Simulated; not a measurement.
# Pt (P-1): further runs

Aim: see how the results for Pt move with the level of theory and the settings. Levels: PBE, PBE+D3(BJ), PBE+D3(BJ)-ATM, PBE+D4. Tasks: relaxation of cell and atoms.

All numbers are computed with an electronic-structure code; they aren't measurements. Logs are shortened: lines on timing, memory, paths and dates and some standing lists are left out, and cuts for length are marked.

### Step 1. The cell of the first run

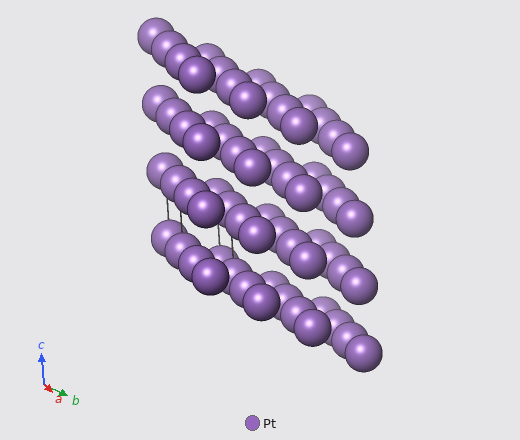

The structure, seen slightly off an axis (platinum purple).

This isn't the form of Pt at room conditions, which is fcc.

### Step 2. Relaxation of cell and atoms, PBE (cell sheared at random, sigma 0.01, atoms nudged by 0.01 Å)

input.yaml

```yaml
crystal:
  lattice:
    - [-1.5821724, 1.58498199, 1.58465529]
    - [1.60291519, -1.57977957, 1.60019566]
    - [1.56748235, 1.56508952, -1.57945287]
  atoms:
    - { symbol: Pt, position: [0.0, 0.0, 0.0] }
hamiltonian:
  xc: pbe
  pseudopotentials: { kind: paw }
kpoints:
  mp_grid: { grid: [12, 12, 12] }
scf:
  occupations: { method: fermi_dirac, width: 0.05 }
output:
  forces: true
  stress: true
  eigenvalues: true
relax:
  f_tol: 0.01
  max_steps: 40
  cell: { stress_tol: 0.05 }
```

Potentials or basis: built-in PAW.

Launch:

```
dft run input.yaml --threads 2 --pin off --max-ram 5632MiB --backend cpu --events-out ev --progress --plain --runs-dir out
```

The log of the run:

```text
Warning: RAYON_NUM_THREADS=2 ignored (pool sized by the plan → 2); use --threads N
Engine: dft, aarch64-unknown-linux-gnu
Pseudopotentials: kind: paw
Pseudopotential: Pt, paw, valence charge 18, recommended cutoff 420 eV (normal), Pt.paw
Functional definition: PBE
  parameter kappa = 0.804
  parameter beta = 0.06672455060314922
  exchange = pbe_x(kappa = kappa, mu = beta*pi^2/3)
  correlation = pbe_c(beta = beta)
Crystal: 1 atoms, lattice volume = 15.902 Å³
Basis set: ecut = 420 eV, 321 PW (Γ), exchange–correlation on 40×40×40 points (8 copies of the dense FFT grid, shifted against one another)
Bands: 13, of which v1, the nominal top of the filled ones, is band 9 counted from 1 (8 counted from 0)
Symmetry: 2 space group operations
Space group: P-1 (ITA 2), of the structure as read, at distance tolerance 2.5e-5 Å
k-points: 868 of 1728
Non-local potential: Pt, projectors of the file, l = 0: 3, l = 1: 2, l = 2: 2, l = 3: 1
PAW form: soft (Blöchl's): semilocal exchange-correlation on the pseudo side does not see the compensation charge
PAW one-centre angular grid: Pt, 590 points (default); XC on 64 Gauss nodes
Initial density: superposition of atomic densities (neutral atoms: chi_scale 0, normalization atom), corrected by the library's trained network
Initial wavefunctions: pseudopotential atomic-orbital guess
Functional: x = pbe(κ = 0.804, μ = 0.2195149727645171), c = pbe(β = 0.06672455060314922)
SCF iter   1: F=—  HF=-12522.933098 eV  |F-HF|=—  |Δ(HF+E_count)|=         —  Δρ=3.40e-3  dr2=6.72e-4  ethr=1.77e-3  ⟨swp⟩=5.0  Hψ=61885  notcnv=0
preconditioner: auto → none  [metal: Δε(μ)=0.025 eV  Ē_g=13.581 eV  σ=0.050 eV  W_gap=0.12  n_scr=2 (ndim 8)  ℏωp=29.4 eV  f_vac=0.000  D(μ)=0.71/eV (n_scr^D=12)  sad-step TF]
SCF iter   2: F=—  HF=-12522.933552 eV  |F-HF|=—  |Δ(HF+E_count)|=   4.54e-4  Δρ=1.86e-3  dr2=1.43e-4  ethr=3.74e-6  ⟨swp⟩=1.8  Hψ=20832  notcnv=0
SCF iter   3: F=—  HF=-12522.933764 eV  |F-HF|=—  |Δ(HF+E_count)|=   2.12e-4  Δρ=3.94e-4  dr2=1.58e-5  ethr=7.95e-7  ⟨swp⟩=2.0  Hψ=14237  notcnv=0
SCF iter   4: F=—  HF=-12522.933764 eV  |F-HF|=—  |Δ(HF+E_count)|=   1.10e-7  Δρ=4.80e-5  dr2=9.85e-8  ethr=8.78e-8  ⟨swp⟩=2.0  Hψ=15625  notcnv=0
iter 5 did not close the SCF: its close was put off for the readings that it lacked (scf_convergence_deferred on its scf_iter line)
SCF iter   5: F=-12522.933764 eV  HF=-12522.933764 eV  |F-HF|=8.77e-9  |Δ(HF+E_count)|=   1.66e-7  Δρ=1.20e-5  dr2=1.62e-8  ethr=5.47e-10  ⟨swp⟩=2.5  Hψ=18511  notcnv=0
SCF iter   6: F=-12522.933764 eV  HF=-12522.933764 eV  |F-HF|=7.91e-10  |Δ(HF+E_count)|=   2.70e-9  Δρ=3.06e-6  dr2=1.31e-9  ethr=9.01e-11  ⟨swp⟩=2.0  Hψ=35705  notcnv=0
SCF 1 converged in 6 iterations: F = -12522.933764 eV  dr2 = 1.31e-9
relax step   1: F+E_penalty+E_count = -12522.93376386 eV  Δ(F+E_penalty+E_count) = +0.000e0 eV  max|allowed force component| = 0.000e0 eV/Å  Δτ_max = 0.0000 Å  P = -1.237 GPa  Ω = 15.902 Å³  (6 SCF iters, dr2 threshold 1.00e-7 eV, accepted)
Crystal: 1 atoms, lattice volume = 15.647 Å³
Initial density: handed on by an earlier stage of this run
Initial wavefunctions: those handed on with the density
iter 1 solved again at ethr=3.14e-6 eV; its pass at ethr=3.10e-3 eV (dr2=5.65e-4 eV) is discarded
SCF iter   1: F=—  HF=-12522.934407 eV  |F-HF|=—  |Δ(HF+E_count)|=         —  Δρ=2.98e-3  dr2=3.19e-4  ethr=3.14e-6  ⟨swp⟩=2.0  Hψ=85156  notcnv=0
preconditioner: auto → none  [metal: Δε(μ)=0.019 eV  Ē_g=13.747 eV  σ=0.050 eV  W_gap=0.10  n_scr=0 (ndim 8)  ℏωp=29.7 eV  f_vac=0.000  D(μ)=0.71/eV (n_scr^D=12)]
SCF iter   2: F=—  HF=-12522.934388 eV  |F-HF|=—  |Δ(HF+E_count)|=   1.94e-5  Δρ=1.43e-3  dr2=5.66e-5  ethr=1.77e-6  ⟨swp⟩=2.0  Hψ=15393  notcnv=0
SCF iter   3: F=—  HF=-12522.934394 eV  |F-HF|=—  |Δ(HF+E_count)|=   6.07e-6  Δρ=3.75e-4  dr2=9.74e-6  ethr=3.14e-7  ⟨swp⟩=2.2  Hψ=19156  notcnv=0
SCF iter   4: F=-12522.934392 eV  HF=-12522.934392 eV  |F-HF|=2.65e-8  |Δ(HF+E_count)|=   1.58e-6  Δρ=3.38e-5  dr2=3.86e-8  ethr=5.56e-10  ⟨swp⟩=3.2  Hψ=46039  notcnv=0
SCF 2 converged in 4 iterations: F = -12522.934392 eV  dr2 = 3.86e-8
relax step   2: F+E_penalty+E_count = -12522.93439220 eV  Δ(F+E_penalty+E_count) = -6.283e-4 eV  max|allowed force component| = 0.000e0 eV/Å  Δτ_max = 0.0000 Å  P = +2.658 GPa  Ω = 15.647 Å³  energy of the carried Pulay correction = +1.095e-4 eV  (4 SCF iters, dr2 threshold 1.00e-7 eV, accepted)
[... 79 lines left out ...]
SCF iter   3: F=—  HF=-12523.022897 eV  |F-HF|=—  |Δ(HF+E_count)|=   8.52e-6  Δρ=2.84e-5  dr2=1.35e-8  ethr=2.94e-9  ⟨swp⟩=2.4  Hψ=15013  notcnv=0
SCF iter   4: F=—  HF=-12523.022898 eV  |F-HF|=—  |Δ(HF+E_count)|=   1.53e-7  Δρ=5.27e-6  dr2=2.60e-9  ethr=7.48e-11  ⟨swp⟩=2.3  Hψ=17558  notcnv=0
SCF iter   5: F=—  HF=-12523.022898 eV  |F-HF|=—  |Δ(HF+E_count)|=  4.07e-10  Δρ=1.51e-6  dr2=1.38e-10  ethr=1.44e-11  ⟨swp⟩=2.2  Hψ=16405  notcnv=0
SCF iter   6: F=-12523.022898 eV  HF=-12523.022898 eV  |F-HF|=7.28e-12  |Δ(HF+E_count)|=  1.42e-10  Δρ=1.69e-7  dr2=1.86e-12  ethr=1.00e-12  ⟨swp⟩=3.2  Hψ=48694  notcnv=0
SCF 10 converged in 6 iterations: F = -12523.022898 eV  dr2 = 1.86e-12
relax step  10: F+E_penalty+E_count = -12523.02289761 eV  Δ(F+E_penalty+E_count) = -1.918e-4 eV  max|allowed force component| = 0.000e0 eV/Å  Δτ_max = 0.0000 Å  P = +0.082 GPa  Ω = 15.807 Å³  stress off target by 1.42e-1 GPa  SCF on the basis re-selected at this cell (its energy is not comparable with the rows above)  (6 SCF iters)
basis re-selected at this cell: Δ(F+E_penalty+E_count) = -1.918e-4 eV, ΔP = +0.073 GPa vs the last step (what re-selecting the basis moved, of the pressure what is left beyond the Pulay correction that the steps carried, after the strain that the cell walked since its last selection, with what the two solves' SCF thresholds leave and, on support functions, any second-order correction that the steps lacked; it is no measure of the basis error at this ecutwfc). This SCF's stress stands 1.42e-1 GPa from its target on what of the cell is left free (relax.cell.stress_tol is 5.00e-2 GPa) and its largest allowed force component is 0.00e0 eV/Å (relax.f_tol is 1.00e-2 eV/Å): not within both, so this SCF does not close the relaxation
Crystal: 1 atoms, lattice volume = 15.812 Å³
iter 1 solved again at ethr=1.40e-8 eV; its pass at ethr=3.10e-3 eV (dr2=2.52e-6 eV) is discarded
SCF iter   1: F=—  HF=-12523.022900 eV  |F-HF|=—  |Δ(HF+E_count)|=         —  Δρ=1.07e-4  dr2=4.09e-7  ethr=1.40e-8  ⟨swp⟩=3.3  Hψ=76985  notcnv=0
preconditioner: auto → none  [metal: Δε(μ)=0.015 eV  Ē_g=13.777 eV  σ=0.050 eV  W_gap=0.07  n_scr=4 (ndim 8)  ℏωp=29.5 eV  f_vac=0.000  D(μ)=1.28/eV (n_scr^D=16)]
SCF iter   2: F=—  HF=-12523.022900 eV  |F-HF|=—  |Δ(HF+E_count)|=   6.74e-7  Δρ=5.24e-5  dr2=7.83e-8  ethr=2.27e-9  ⟨swp⟩=1.2  Hψ=11925  notcnv=0
SCF iter   3: F=-12523.022900 eV  HF=-12523.022900 eV  |F-HF|=7.29e-9  |Δ(HF+E_count)|=   5.39e-8  Δρ=1.19e-5  dr2=1.29e-8  ethr=2.82e-10  ⟨swp⟩=4.6  Hψ=42349  notcnv=0
SCF 11 converged in 3 iterations: F = -12523.022900 eV  dr2 = 1.29e-8
relax step  11: F+E_penalty+E_count = -12523.02290028 eV  Δ(F+E_penalty+E_count) = -2.669e-6 eV  max|allowed force component| = 0.000e0 eV/Å  Δτ_max = 0.0000 Å  P = +0.014 GPa  Ω = 15.812 Å³  energy of the carried Pulay correction = -2.030e-6 eV  (3 SCF iters, dr2 threshold 5.07e-8 eV, accepted)
iter 1 solved again at ethr=1.00e-8 eV; its pass at ethr=3.10e-3 eV (dr2=1.80e-6 eV) is discarded
SCF iter   1: F=—  HF=-12523.022904 eV  |F-HF|=—  |Δ(HF+E_count)|=         —  Δρ=1.15e-5  dr2=1.27e-8  ethr=1.00e-8  ⟨swp⟩=3.0  Hψ=92260  notcnv=0
preconditioner: auto → none  [metal: Δε(μ)=0.015 eV  Ē_g=13.777 eV  σ=0.050 eV  W_gap=0.08  n_scr=4 (ndim 8)  ℏωp=29.5 eV  f_vac=0.000  D(μ)=1.28/eV (n_scr^D=16)]
SCF iter   2: F=—  HF=-12523.022905 eV  |F-HF|=—  |Δ(HF+E_count)|=   5.80e-7  Δρ=4.60e-6  dr2=1.02e-9  ethr=7.04e-11  ⟨swp⟩=2.2  Hψ=17055  notcnv=0
SCF iter   3: F=—  HF=-12523.022905 eV  |F-HF|=—  |Δ(HF+E_count)|=  2.04e-10  Δρ=2.50e-6  dr2=1.67e-10  ethr=5.68e-12  ⟨swp⟩=2.5  Hψ=17015  notcnv=0
SCF iter   4: F=-12523.022905 eV  HF=-12523.022905 eV  |F-HF|=7.28e-12  |Δ(HF+E_count)|=  2.22e-10  Δρ=2.94e-7  dr2=3.40e-12  ethr=1.00e-12  ⟨swp⟩=3.8  Hψ=48531  notcnv=0
SCF 12 converged in 4 iterations: F = -12523.022905 eV  dr2 = 3.40e-12
relax step  12: F+E_penalty+E_count = -12523.02290455 eV  Δ(F+E_penalty+E_count) = -4.262e-6 eV  max|allowed force component| = 0.000e0 eV/Å  Δτ_max = 0.0000 Å  P = +0.014 GPa  Ω = 15.812 Å³  stress off target by 1.99e-2 GPa  SCF on the basis re-selected at this cell (its energy is not comparable with the rows above)  (4 SCF iters)
basis re-selected at this cell: Δ(F+E_penalty+E_count) = -4.262e-6 eV, ΔP = +0.000 GPa vs the last step (what re-selecting the basis moved, of the pressure what is left beyond the Pulay correction that the steps carried, after the strain that the cell walked since its last selection, with what the two solves' SCF thresholds leave and, on support functions, any second-order correction that the steps lacked; it is no measure of the basis error at this ecutwfc). This SCF's stress stands 1.99e-2 GPa from its target on what of the cell is left free (relax.cell.stress_tol is 5.00e-2 GPa) and its largest allowed force component is 0.00e0 eV/Å (relax.f_tol is 1.00e-2 eV/Å): within both
SCF converged after 4 iterations
Free energy (F): -12523.022905 eV
Harris-Foulkes:  -12523.022905 eV  (|F-HF|=7.28e-12)
Internal energy: -12523.012832 eV  (E = F + TS)
E sigma→0 (E₀):  -12523.017868 eV
Entropy (-TS):   -0.010072 eV (-10.072 meV/atom)
Fermi energy:    21.967182 eV
--- Per-component energies (eV) ---
  E_band       = -151.221566
  E_kinetic    = 637.066793
  E_local      = -1533.479492  (includes V_loc(G=0)·N_el)
  E_nonlocal   = 199.653284
  E_hartree    = 568.312621
  E_xc         = -261.657626
  E_vxc        = -302.670549  (∫ρ·V_xc dr)
  E_paw        = -9453.909359  (= ΣΔE_a)
  E_vpaw       = -288.417035  (= ΣTr[D̂ρ^β])
  E_aug_tail   = 0.000201  (compensation charges beyond the density's cutoff)
  E_ewald      = -2678.999252
  E_smearing   = -0.010072  (= −TS)
  E_closure    = -0.000000  (closes the sum)
  Σ components = -12523.022905   (vs F -12523.022905, Δ=0.00e0)
--- Forces (eV/Å), atoms counted from 1 ---
  atom   1  Pt     0.00000000     0.00000000     0.00000000
  max |Σ_I F_I| component: 0.00e0 eV/Å
--- Stress (GPa, compression-positive) ---
        0.019267      -0.000151      -0.001726
       -0.000151       0.007616       0.000022
       -0.001726       0.000022       0.014766
  P = ⅓ Tr σ = 0.0139 GPa (0.139 kbar)
--- Band table (eV; the first three rows and the last of 868) ---
  k-point 0: bands = ["-76.4308", "-30.5030", "-30.4025", "-30.4024", "12.2492", "17.2257", "18.8614", "19.2522", "19.2530", "21.5528", "37.4655", "37.4672", "42.5515"]
  k-point 1: bands = ["-76.4283", "-30.5297", "-30.4120", "-30.4116", "12.5661", "17.3215", "18.9167", "19.1991", "19.2228", "21.4183", "37.8295", "37.9406", "41.8290"]
  k-point 2: bands = ["-76.4216", "-30.6089", "-30.4363", "-30.4312", "13.4537", "17.4012", "18.6468", "19.3041", "19.6378", "21.1208", "38.3411", "39.2140", "39.9798"]
  k-point 867: bands = ["-76.3850", "-30.7265", "-30.7263", "-30.6788", "15.3678", "15.6770", "22.1359", "22.1362", "22.6505", "27.3818", "27.3853", "33.3061", "34.3493"]
--- Relaxed structure (10 steps of the walk, 10 accepted, 2 SCFs on fresh bases) ---
  F+E_penalty+E_count = -12523.02290455 eV   max|allowed force component| = 0.000e0 eV/Å   (the final SCF, on the basis selected at the relaxed cell)
  cell:  # Å, volume = 15.8120 Å³
    - [-1.7002648076668019, 1.367139061654522, 1.7000503460949206]
    - [1.7002854645235153, -1.3677480716257315, 1.6995843518084992]
    - [1.6988917507468932, 1.3694592117021254, -1.699560795217424]
  atoms:
    - { symbol: Pt, position: [0.0, 0.0, 0.0] }
```

Run time: 58 s. Hardware: 2 threads of Arm Neoverse V2, shared host; peak memory 0.47 GiB.

What came out:

| Item | Value |
| --- | --- |
| Free energy | -12523.0229 eV |
| Relaxed volume | 15.81 Å³/atom |
| Relaxed cell | a = 2.766 Å, b = 2.766 Å, c = 2.766 Å, α = 104.17°, β = 120.70°, γ = 104.16° |
| Space group after relaxing (to 0.05 Å) | I4/mmm (No. 139) |
| Energy gained by relaxing | 89.1 meV/atom |
| Ionic steps | 12 |
| Pressure after relaxing | 0.0 GPa |
| Band gap on the k mesh | none (metal or under the smearing width) |

Step by step:
```tsv
step	energy change (eV)	largest force (eV/Å)	volume (Å³)
1	0.0000	0.0000	15.90
2	-0.0006	0.0000	15.65
3	-0.0030	0.0000	15.82
4	-0.0275	0.0000	15.88
5	-0.0728	0.0000	15.82
6	-0.0846	0.0000	15.83
7	-0.0867	0.0000	15.83
8	-0.0887	0.0000	15.80
9	-0.0889	0.0000	15.81
10	-0.0891	0.0000	15.81
11	-0.0891	0.0000	15.81
12	-0.0891	0.0000	15.81
```

Final structure:
```
Pt
1.0
    -1.70026    1.36714    1.70005
     1.70029   -1.36775    1.69958
     1.69889    1.36946   -1.69956
Pt
1
Direct
  0.00000 0.00000 0.00000
```

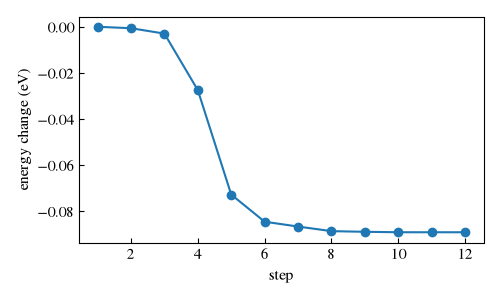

Energy along the run.

Caveat: the plane-wave basis is chosen anew once the cell has moved, so the energies of steps on either side of that aren't comparable. The run has no spin-orbit coupling, so splittings on Pt are missing.

### Step 3. Relaxation of cell and atoms, PBE+D3(BJ) (cell sheared at random, sigma 0.01, atoms nudged by 0.01 Å)

input.yaml: that of step 2 with these lines changed.

```diff
@@ -10,2 +10,3 @@
   pseudopotentials: { kind: paw }
+  dispersion: d3bj
 kpoints:
```

Potentials or basis: built-in PAW.

Launch:

```
dft run input.yaml --threads 2 --pin off --max-ram 5632MiB --backend cpu --events-out ev --progress --plain --runs-dir out
```

Run time: 71 s. Hardware: 2 threads of Arm Neoverse V2, shared host; peak memory 0.47 GiB.

It converged, with:

- Free energy: -12523.7775 eV
- Relaxed volume: 15.32 Å³/atom
- Relaxed cell: a = 2.736 Å, b = 2.736 Å, c = 2.736 Å, α = 104.27°, β = 120.47°, γ = 104.27°
- Space group after relaxing (to 0.05 Å): I4/mmm (No. 139)
- Energy gained by relaxing: 107.2 meV/atom
- Ionic steps: 13
- Pressure after relaxing: 0.0 GPa
- Band gap on the k mesh: none (metal or under the smearing width)

The path:
| step | energy change (eV) | largest force (eV/Å) | volume (Å³) |
| --- | --- | --- | --- |
| 1 | 0.0000 | 0.0000 | 15.90 |
| 2 | -0.0193 | 0.0000 | 15.40 |
| 3 | -0.0259 | 0.0000 | 15.19 |
| 4 | -0.0522 | 0.0000 | 15.14 |
| 5 | -0.0967 | 0.0000 | 15.15 |
| 6 | -0.1046 | 0.0000 | 15.28 |
| 7 | -0.1057 | 0.0000 | 15.29 |
| 8 | -0.1071 | 0.0000 | 15.30 |
| 9 | -0.1074 | 0.0000 | 15.31 |
| 10 | -0.1074 | 0.0000 | 15.32 |
| 11 | -0.1072 | 0.0000 | 15.32 |
| 12 | -0.1072 | 0.0000 | 15.32 |
| 13 | -0.1072 | 0.0000 | 15.32 |

Final structure:
```
Pt
1.0
    -1.67991    1.35698    1.67949
     1.67989   -1.35757    1.67900
     1.67858    1.35923   -1.67901
Pt
1
Direct
  0.00000 0.00000 0.00000
```

Levels at points of the mesh, in eV from the Fermi level:
| k point | band 5 | band 6 | band 7 | band 8 | band 9 | band 10 | band 11 | band 12 | band 13 |
| --- | --- | --- | --- | --- | --- | --- | --- | --- | --- |
| (0.00, 0.00, 0.00) | -10.06 | -4.97 | -3.22 | -2.89 | -2.89 | -0.44 | 15.52 | 15.52 | 20.54 |
| (0.00, 0.00, -0.50) | -7.04 | -5.91 | -1.65 | 0.34 | 0.57 | 0.64 | 7.29 | 12.51 | 14.28 |
| (0.00, -0.50, 0.00) | -7.42 | -3.72 | -3.33 | -1.60 | -0.89 | 0.58 | 5.13 | 14.87 | 19.69 |
| (0.00, -0.50, -0.50) | -7.04 | -5.91 | -1.65 | 0.34 | 0.57 | 0.64 | 7.29 | 12.51 | 14.28 |
| (-0.50, 0.00, 0.00) | -7.04 | -5.91 | -1.65 | 0.34 | 0.57 | 0.64 | 7.29 | 12.51 | 14.28 |
| (-0.50, 0.00, -0.50) | -7.42 | -3.72 | -3.33 | -1.60 | -0.89 | 0.58 | 5.13 | 14.87 | 19.69 |
| (-0.50, -0.50, 0.00) | -7.04 | -5.91 | -1.65 | 0.34 | 0.57 | 0.64 | 7.29 | 12.51 | 14.28 |
| (-0.50, -0.50, -0.50) | -6.92 | -6.63 | 0.18 | 0.18 | 0.72 | 5.48 | 5.48 | 11.83 | 12.39 |

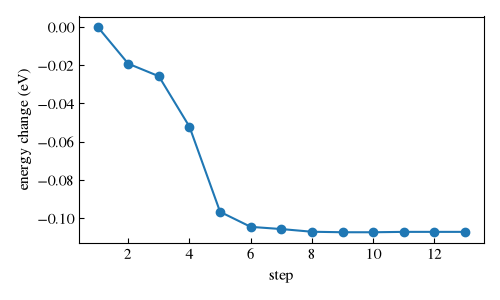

Energy along the run.

Caveat: the plane-wave basis is chosen anew once the cell has moved, so the energies of steps on either side of that aren't comparable; pairwise dispersion overbinds metals, which lowers pressure and volume.

(Continued in part 2 of 2.)
